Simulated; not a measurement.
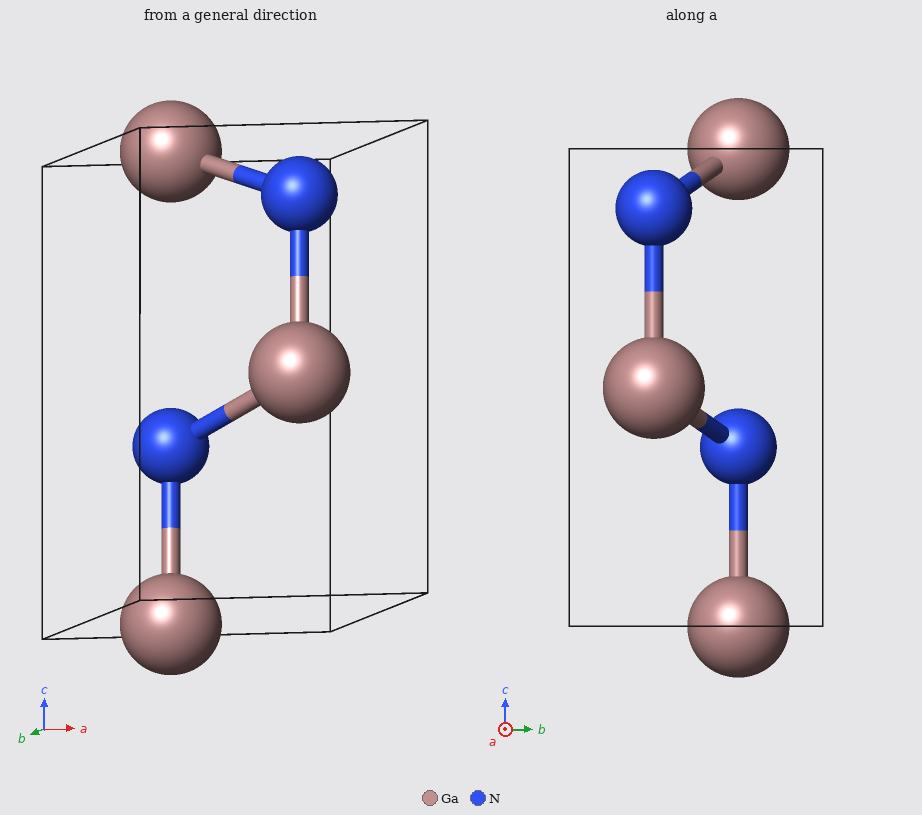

View from a general direction and along the a axis, drawn as a ball-and-stick model. Lines trace the edges of the conventional unit cell.

**Read off the composition.**

GaN. The cell holds 2 Ga, 2 N, counting shared atoms by their share.

**Identify the Bravais lattice.**

Primitive hexagonal.

**Which space group does it belong to?**

P6_3mc (No. 186), with Ga on 2b and N on 2b.

**Structure type?**

Wurtzite.

Origin of the cell: a structure as deposited in the Crystallography Open Database. The cell was then strained or its atoms displaced on purpose. A calculation with the program used it as input.

Run time: the PBEsol phonon run behind this took 90 s of wall time on one thread of AMD EPYC 9R45 (Zen 5), with a peak memory of 1.4 GiB. The host was shared with other jobs. The program was a development build.
